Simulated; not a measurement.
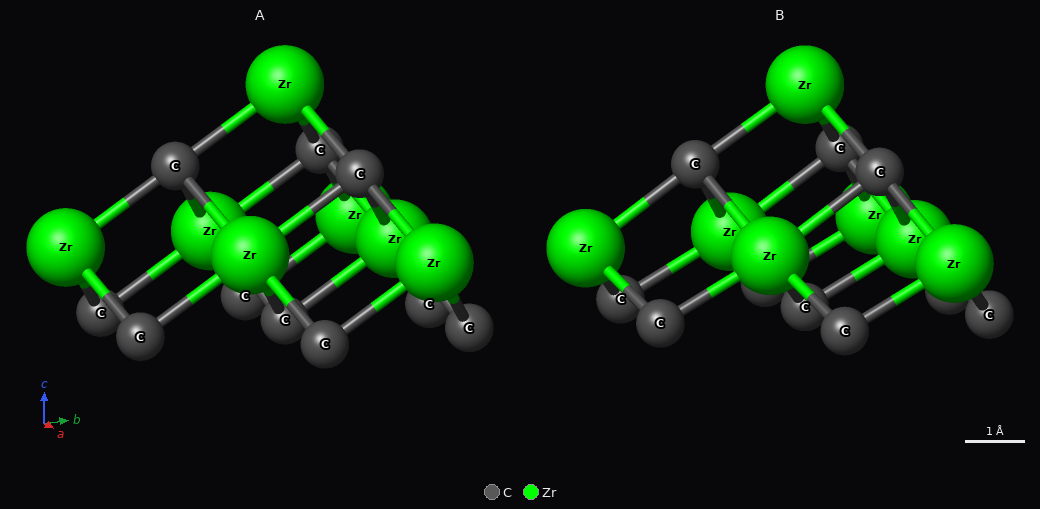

Two geometries of a slab of composition Zr₄C₅ (cut from the Fm-3m phase), drawn at one scale. One is the start of a relaxation, the other its converged end. A ball-and-stick model of the atoms within 4.2 Å of the atom that moves most (axes of the 2 × 2 repeat of the cell, outlined in the plane, without the vacuum), seen slightly off an axis.

Theory: DFT r2SCAN, scalar-relativistic, plane waves, PAW. Settings: plane-wave cutoff 500 eV; k-point mesh 12 × 12 × 1; occupations gaussian; smearing width 0.1 eV; no spin polarisation; dipole correction; atoms relaxed in a fixed cell; force threshold 0.02 eV/Å; at most 60 steps.

Which geometry has the lower energy?

Answer. Structure B is the relaxed one. Case: (1 1 1) slab, atoms relaxed. The slab is the (1 1 1) face of ZrC. After 5 geometry steps the energy has fallen by 0.392 eV per cell of the calculation. The largest force component goes from 1.5 to 0.0015 eV/Å. The largest moves relative to the structure's centre, 0.23 Å, are those of C atoms. Largest moves by element: C 0.23 Å, Zr 0.01 Å. The cell doesn't change. Near-neighbour distances that change, for instance: C–Zr 2.356 → 2.225 Å, C–Zr 2.356 → 2.380 Å, C–Zr 2.356 → 2.338 Å, Zr–Zr 3.332 → 3.340 Å. Bond angles that change, for instance: Zr–C–Zr 90.0° → 97.0°, C–Zr–C 90.0° → 97.0°, C–Zr–C 180.0° → 174.1°.

The r2SCAN relaxation behind this (9 atoms in its input) took 4.8 min of wall time on one thread (processor not recorded). The program was a development build.
